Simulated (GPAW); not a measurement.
System: diamond-type Si, space group Fd-3m, 2 atoms in the primitive cell. Cell and atoms are relaxed at each pressure; at 0 GPa, cubic a = 5.439 Å. Level of theory: PBEsol, PAW data sets generated in the run's folder for this functional, no spin polarisation, no spin-orbit coupling, 8×8×8 k mesh, 600 eV cutoff, Fermi-Dirac smearing of 0.05 eV; code GPAW 26.7.0.

At 0 GPa the lowest conduction levels at the points plotted lie 0.60 eV (X), 1.10 eV (K), 1.45 eV (L) and 0.52 eV (the mesh minimum) above the valence top at Γ.

Q: How does each level move from 0 GPa to 10 GPa?

A: X falls by 0.18 eV, K falls by 0.14 eV, L rises by 0.31 eV and the mesh minimum falls by 0.16 eV. Straight lines through the points have slopes of −19 at X, −14 at K, +31 at L and −15 at the mesh minimum (meV per GPa).

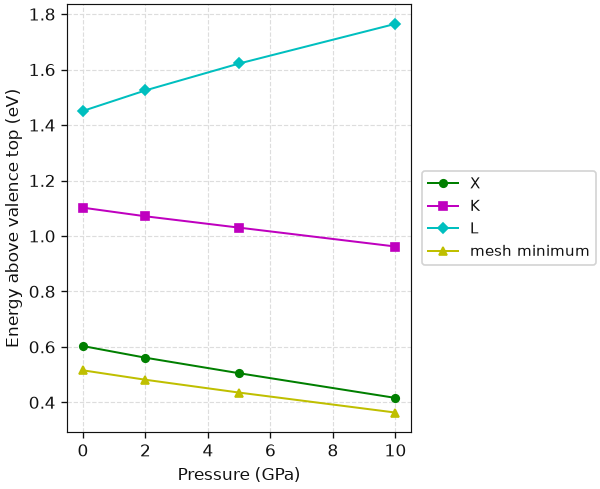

Lowest conduction level at each named k point, counted from the valence-band top at Γ, and the lowest one over the whole k mesh (the mesh minimum, which lies off these points).

| pressure | X (eV) | K (eV) | L (eV) | mesh minimum (eV) | volume (Å³/atom) |
| --- | --- | --- | --- | --- | --- |
| 0 GPa | 0.60 | 1.10 | 1.45 | 0.52 | 20.11 |
| 2 GPa | 0.56 | 1.07 | 1.53 | 0.48 | 19.69 |
| 5 GPa | 0.50 | 1.03 | 1.62 | 0.44 | 19.16 |
| 10 GPa | 0.42 | 0.96 | 1.77 | 0.36 | 18.41 |

Later steps reuse the first step's grids. LDA, GGA and most meta-GGA functionals understate gaps.

Run times: 4 timed runs behind this (PBEsol cell relaxation; inputs of 2 atoms) took 22 to 31 s of wall time each, on one thread of Arm Neoverse V2. The hosts were shared, so the times are rough.
